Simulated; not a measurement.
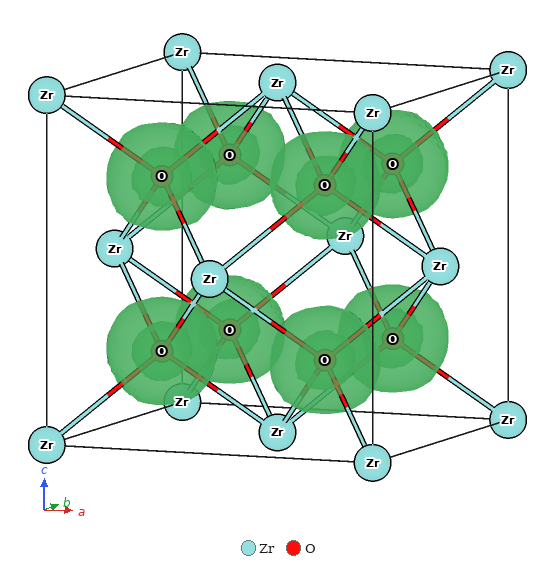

*ZrO$_{2}$. Isosurface of the ELF at 0.75 (green), seen slightly off an axis. Only the valence region is drawn (cores and ρ < 0.01 e/Å³ removed). Sticks mark near contacts.*

Space group Fm-3m; a cell that goes back to a database of computed crystals (as listed there, or changed since), not necessarily the ambient phase; computed pressure about 5 GPa in this cell.

These are results of DFT r2SCAN, scalar-relativistic, plane waves, PAW, not measurements.

Question: Where are the electrons localised?

Answer: The surface consists of eight regions wrapped around O (the valence shell of each), counted in one cell of 12 atoms. Regions shared between cells count once. Along the contacts the grid gives the following. Zr–O (2.19 Å): the ELF peaks at about 0.85 in the valence shell of O, 0.6 Å from its nucleus, and drops to about 0.20 between the two atoms: no localised pair shows between them.

Time and hardware: the run behind this (3 atoms in its input) needed 5.5 s of wall time on one thread of Arm Neoverse V2, with a peak memory of 0.38 GiB. The host was shared, and the program was a development build.
